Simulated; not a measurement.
# Zr2O: geometry relaxation (part 2 of 2)

Continued. System: Zr2O (Pn-3m, 6 atoms in the cell). Method: DFT PBEsol, scalar-relativistic, plane waves, PAW, no spin polarisation; cutoff 420 eV, 8×8×8 k-mesh, Gaussian smearing of 0.1 eV. The structure derives from a Materials Project entry.

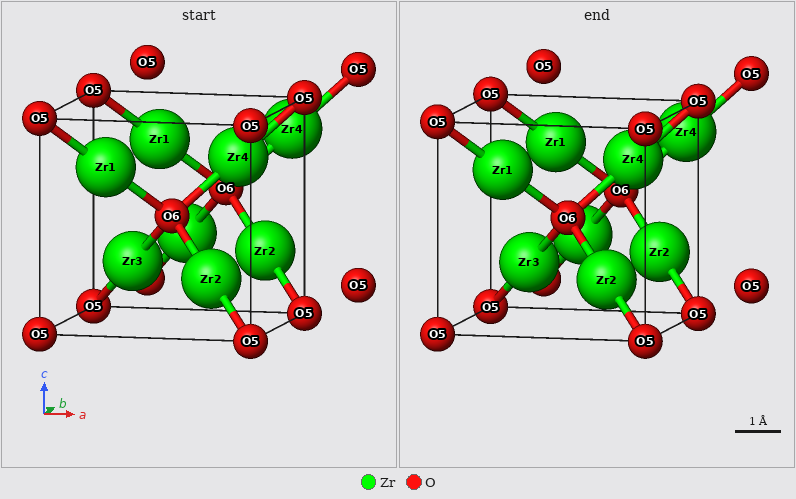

*Before (left) and after (right) the relaxation, at one scale (ball-and-stick view of the cell of the calculation, repeated 1 × 2 × 1, seen slightly off an axis).*

Over 4 geometry steps the energy falls by 17.6 meV per atom. All forces vanish by symmetry, so only the cell relaxes. The pressure goes from −6.08 to 0.00 GPa. No atom moves by more than 0.005 Å relative to the cell. The volume changes by −4.6 %, with a = b = c 4.876 → 4.800 Å (−1.6 %). Among the contacts that change: Zr1–O5 2.112 → 2.079 Å. The space group stays Pn-3m (No. 224). The energy change given includes the shifts at the re-selections in mid-walk, which come without any move. A last SCF at the same geometry on a re-selected plane-wave basis shifts the energy by +0.0 meV per atom. (Atoms are counted from 1 in the order of the input.)

```
basis re-selected at this cell: Δ(F+E_penalty+E_count) = +1.021e-4 eV, ΔP = -0.001 GPa vs the last step (what re-selecting the basis moved, of the pressure what is left beyond the Pulay correction that the steps carried, after the strain that the cell walked since its last selection, with what the two solves' SCF thresholds leave and, on support functions, any second-order correction that the steps lacked; it is no measure of the basis error at this ecutwfc). This SCF's stress stands 7.25e-4 GPa from its target on what of the cell is left free (relax.cell.stress_tol is 5.00e-2 GPa) and its largest allowed force component is 2.04e-17 eV/Å (relax.f_tol is 5.00e-3 eV/Å): within both
SCF converged after 4 iterations
Free energy (F): -17640.956949 eV
Harris-Foulkes:  -17640.956949 eV  (|F-HF|=1.46e-11)
Internal energy: -17640.910044 eV  (E = F + TS)
E sigma→0 (E₀):  -17640.933496 eV
Entropy (-TS):   -0.046905 eV (-7.818 meV/atom)
Fermi energy:    12.940677 eV
--- Per-component energies (eV) ---
  E_band       = -439.697720
  E_kinetic    = 1686.092810
  E_local      = -3510.400623  (includes V_loc(G=0)·N_el)
  E_nonlocal   = 420.772248
  E_hartree    = 1154.764026
  E_xc         = -787.514266
  E_vxc        = -948.379760  (∫ρ·V_xc dr)
  E_paw        = -11904.966335  (= ΣΔE_a)
  E_vpaw       = -397.315504  (= ΣTr[D̂ρ^β])
  E_aug_tail   = 0.005089  (compensation charges beyond the density's cutoff)
  E_ewald      = -4700.396451
  E_core_change = 0.733458  (= ΣΔE_core)
  E_smearing   = -0.046905  (= −TS)
  E_closure    = -0.000000  (closes the sum)
  Σ components = -17640.956949   (vs F -17640.956949, Δ=0.00e0)
--- Forces (eV/Å), atoms counted from 1 ---
  atom   1  Zr     0.00000000    -0.00000000     0.00000000
  atom   2  Zr    -0.00000000    -0.00000000    -0.00000000
  atom   3  Zr    -0.00000000     0.00000000     0.00000000
  atom   4  Zr     0.00000000     0.00000000     0.00000000
  atom   5  O     -0.00000000     0.00000000    -0.00000000
  atom   6  O     -0.00000000    -0.00000000     0.00000000
  max |Σ_I F_I| component: 6.94e-18 eV/Å
--- Stress (GPa, compression-positive) ---
       -0.000725       0.000000       0.000000
        0.000000      -0.000725      -0.000000
        0.000000      -0.000000      -0.000725
  P = ⅓ Tr σ = -0.0007 GPa (-0.007 kbar)
--- Band table (eV; the first three rows and the last of 35) ---
  k-point 0: bands = ["-36.1375", "-36.0276", "-36.0276", "-36.0276", "-15.5638", "-14.3755", "-14.3755", "-14.3755", "-14.3256", "-14.3256", "-13.9991", "-13.9991", "-13.9991", "-13.8442", "-13.8442", "-13.8442", "-7.8681", "-5.4831", "5.2333", "5.2333", "5.2333", "7.9750", "7.9750", "7.9750", "8.3288", "10.9448", "10.9448", "11.2330", "11.2330", "11.2330", "14.8360", "14.8360", "15.3300", "15.3300", "15.5519", "15.5519"]
  k-point 1: bands = ["-36.1334", "-36.0318", "-36.0276", "-36.0276", "-15.5259", "-14.4289", "-14.3729", "-14.3729", "-14.3135", "-14.3099", "-14.0119", "-13.9962", "-13.9962", "-13.8685", "-13.8514", "-13.8514", "-7.7705", "-5.5730", "5.3036", "5.3036", "5.3275", "7.7785", "7.8490", "7.8490", "8.5369", "11.0326", "11.0874", "11.2404", "11.4022", "11.4022", "14.4710", "14.5020", "15.2029", "15.2881", "15.3790", "15.5852"]
  k-point 2: bands = ["-36.1215", "-36.0438", "-36.0275", "-36.0275", "-15.4155", "-14.5780", "-14.3664", "-14.3664", "-14.2790", "-14.2645", "-14.0482", "-13.9872", "-13.9872", "-13.9318", "-13.8708", "-13.8708", "-7.4987", "-5.8275", "5.4992", "5.4992", "5.5953", "7.4079", "7.5377", "7.5377", "8.9704", "11.1884", "11.2930", "11.4735", "11.8475", "11.8475", "13.7406", "13.8369", "14.6866", "14.8642", "15.5217", "15.6724"]
  k-point 34: bands = ["-36.0696", "-36.0498", "-36.0498", "-36.0498", "-15.5994", "-14.5142", "-14.5142", "-14.5142", "-14.1348", "-14.1348", "-14.1348", "-13.8804", "-13.8804", "-13.8734", "-13.8734", "-13.8734", "-7.8429", "-5.4872", "5.4694", "5.4694", "5.4694", "7.6918", "7.6918", "7.6918", "10.4668", "10.4668", "10.4668", "13.0868", "13.0868", "13.5310", "13.5310", "13.5310", "14.4301", "14.4301", "14.4301", "15.5770"]
--- Relaxed structure (5 steps of the walk, 5 accepted, 2 SCFs on fresh bases) ---
  F+E_penalty+E_count = -17640.95694902 eV   max|allowed force component| = 2.043e-17 eV/Å   (the final SCF, on the basis selected at the relaxed cell)
  cell:  # Å, volume = 110.6119 Å³
    - [4.800288181149895, 9.14816723583937e-34, -3.5308715647099323e-34]
    - [1.1716073828355686e-33, 4.800288181149895, 0.0]
    - [-2.8888949165808534e-34, 0.0, 4.800288181149895]
  atoms:
    - { symbol: Zr, position: [0.25, 0.25, 0.7499999999999999] }
    - { symbol: Zr, position: [0.7499999999999999, 0.25, 0.25] }
    - { symbol: Zr, position: [0.25, 0.7499999999999999, 0.25] }
    - { symbol: Zr, position: [0.7499999999999999, 0.7499999999999999, 0.7499999999999999] }
    - { symbol: O, position: [6.487378387939952e-34, -8.937446050139854e-35, 5.000930688149161e-34] }
    - { symbol: O, position: [0.5, 0.5, 0.5] }
```

Trajectory as extended XYZ (Å, eV, eV/Å), 7 frames, from step=1 to step=7
```
6
Lattice="4.8763 0.0000 0.0000 0.0000 4.8763 0.0000 0.0000 0.0000 4.8763" Properties=species:S:1:pos:R:3:forces:R:3 step=1 energy=-17640.85142 pressure_GPa=-6.08
Zr    1.2191    1.2191    3.6573    0.0000   0.0000   0.0000
Zr    3.6573    1.2191    1.2191    0.0000   0.0000   0.0000
Zr    1.2191    3.6573    1.2191    0.0000   0.0000   0.0000
Zr    3.6573    3.6573    3.6573    0.0000   0.0000   0.0000
O     0.0000    0.0000    0.0000    0.0000   0.0000   0.0000
O     2.4382    2.4382    2.4382    0.0000   0.0000   0.0000
6
Lattice="4.7550 0.0000 0.0000 0.0000 4.7550 0.0000 0.0000 0.0000 4.7550" Properties=species:S:1:pos:R:3:forces:R:3 step=2 energy=-17640.92515 pressure_GPa=4.41
Zr    1.1888    1.1888    3.5663    0.0000   0.0000   0.0000
Zr    3.5663    1.1888    1.1888    0.0000   0.0000   0.0000
Zr    1.1888    3.5663    1.1888    0.0000   0.0000   0.0000
Zr    3.5663    3.5663    3.5663    0.0000   0.0000   0.0000
O     0.0000    0.0000    0.0000    0.0000   0.0000   0.0000
O     2.3775    2.3775    2.3775    0.0000   0.0000   0.0000
6
Lattice="4.8045 0.0000 0.0000 0.0000 4.8045 0.0000 0.0000 0.0000 4.8045" Properties=species:S:1:pos:R:3:forces:R:3 step=3 energy=-17640.96247 pressure_GPa=-0.28
Zr    1.2011    1.2011    3.6034    0.0000   0.0000   0.0000
Zr    3.6034    1.2011    1.2011    0.0000   0.0000   0.0000
Zr    1.2011    3.6034    1.2011    0.0000   0.0000   0.0000
Zr    3.6034    3.6034    3.6034    0.0000   0.0000   0.0000
O     0.0000    0.0000    0.0000    0.0000   0.0000   0.0000
O     2.4022    2.4022    2.4022    0.0000   0.0000   0.0000
6
Lattice="4.8014 0.0000 0.0000 0.0000 4.8014 0.0000 0.0000 0.0000 4.8014" Properties=species:S:1:pos:R:3:forces:R:3 step=4 energy=-17640.96298 pressure_GPa=-0.01
Zr    1.2004    1.2004    3.6011    0.0000   0.0000   0.0000
Zr    3.6011    1.2004    1.2004    0.0000   0.0000   0.0000
Zr    1.2004    3.6011    1.2004    0.0000   0.0000   0.0000
Zr    3.6011    3.6011    3.6011    0.0000   0.0000   0.0000
O     0.0000    0.0000    0.0000    0.0000   0.0000   0.0000
O     2.4007    2.4007    2.4007    0.0000   0.0000   0.0000
6
Lattice="4.8014 0.0000 0.0000 0.0000 4.8014 0.0000 0.0000 0.0000 4.8014" Properties=species:S:1:pos:R:3:forces:R:3 step=5 energy=-17640.95690 pressure_GPa=-0.10
Zr    1.2004    1.2004    3.6011    0.0000   0.0000   0.0000
Zr    3.6011    1.2004    1.2004    0.0000   0.0000   0.0000
Zr    1.2004    3.6011    1.2004    0.0000   0.0000   0.0000
Zr    3.6011    3.6011    3.6011    0.0000   0.0000   0.0000
O     0.0000    0.0000    0.0000    0.0000   0.0000   0.0000
O     2.4007    2.4007    2.4007    0.0000   0.0000   0.0000
6
Lattice="4.8003 0.0000 0.0000 0.0000 4.8003 0.0000 0.0000 0.0000 4.8003" Properties=species:S:1:pos:R:3:forces:R:3 step=6 energy=-17640.95705 pressure_GPa=0.00
Zr    1.2001    1.2001    3.6002    0.0000   0.0000   0.0000
Zr    3.6002    1.2001    1.2001    0.0000   0.0000   0.0000
Zr    1.2001    3.6002    1.2001    0.0000   0.0000   0.0000
Zr    3.6002    3.6002    3.6002    0.0000   0.0000   0.0000
O     0.0000    0.0000    0.0000    0.0000   0.0000   0.0000
O     2.4001    2.4001    2.4001    0.0000   0.0000   0.0000
6
Lattice="4.8003 0.0000 0.0000 0.0000 4.8003 0.0000 0.0000 0.0000 4.8003" Properties=species:S:1:pos:R:3:forces:R:3 step=7 energy=-17640.95695 pressure_GPa=-0.00
Zr    1.2001    1.2001    3.6002    0.0000   0.0000   0.0000
Zr    3.6002    1.2001    1.2001    0.0000   0.0000   0.0000
Zr    1.2001    3.6002    1.2001    0.0000   0.0000   0.0000
Zr    3.6002    3.6002    3.6002    0.0000   0.0000   0.0000
O     0.0000    0.0000    0.0000    0.0000   0.0000   0.0000
O     2.4001    2.4001    2.4001    0.0000   0.0000   0.0000
```

This output came from the following input.

The input
```yaml
crystal:
  lattice:
    - [4.876349, 0.0, 0.0]
    - [0.0, 4.876349, 0.0]
    - [0.0, 0.0, 4.876349]
  atoms:
    - { symbol: Zr, position: [0.25, 0.25, 0.75] }
    - { symbol: Zr, position: [0.75, 0.25, 0.25] }
    - { symbol: Zr, position: [0.25, 0.75, 0.25] }
    - { symbol: Zr, position: [0.75, 0.75, 0.75] }
    - { symbol: O, position: [0.0, 0.0, 0.0] }
    - { symbol: O, position: [0.5, 0.5, 0.5] }
basis:
  ecutwfc: 420
kpoints:
  mp_grid: { grid: [8, 8, 8] }
hamiltonian:
  xc: pbesol
scf:
  occupations: { method: gaussian, width: 0.1 }
output:
  forces: true
  stress: true
  eigenvalues: true
relax:
  adjacent_minimum: "off"
  f_tol: 0.005
  max_steps: 80
  cell: { stress_tol: 0.05 }
```

Command:
```bash
dft run input.yaml --threads 1 --pin off --max-ram 2560MiB --backend cpu --events-out ev --progress --plain --runs-dir out
```

Results in brief

```tsv
quantity	value
outcome	converged
space group (tolerance 0.01 Å)	Pn-3m (224)
electrons treated	60
free energy	−17640.9569 eV
Fermi energy	12.941 eV
gap on the k-point mesh	none (metallic)
pressure	0.00 GPa
final volume	110.61 Å³
largest force (length of the vector) at the end	under 0.001 eV/Å
final cell	a = 4.800 Å, b = 4.800 Å, c = 4.800 Å, α = 90.00°, β = 90.00°, γ = 90.00°
hardware	1 thread of Intel Xeon @ 2.70GHz, 189 GiB of memory available, shared host
wall time	64 s
peak memory	0.47 GiB
```
